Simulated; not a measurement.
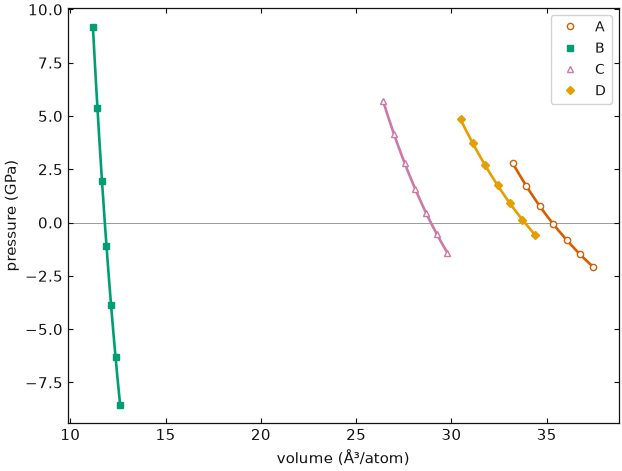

Plotted: pressure against volume, with one curve for each compound, for CdSe, CdTe, MgTe and ZnO (all in space group P6_3mc (No. 186)). The labels are replaced by letters.

Calculation: all-electron LAPW DFT, no spin polarisation; energies at scaled volumes of the given cell, shape and fractions fixed, counted from the fit's minimum, third-order Birch-Murnaghan fit. Level: r2SCAN.

```
       setting                                   value
   occupations                             Fermi–Dirac
smearing width                                 0.05 eV
    potentials  all electron LAPW, scalar relativistic
```

> Which letter stands for which compound?

A: CdTe; B: ZnO; C: CdSe; D: MgTe.

Keep in mind: the atomic fractions, and in a volume scan the shape, are frozen while scaling, which makes layered, chain and framework solids too stiff.

Cost: 4 timed runs behind this (r2SCAN equation of state; inputs of 4 atoms) took 1.8 to 4.7 min of wall time each, on 2 threads of various AMD EPYC, Arm Neoverse and Intel Xeon processors. The hosts were shared with other jobs. The program was a development build.
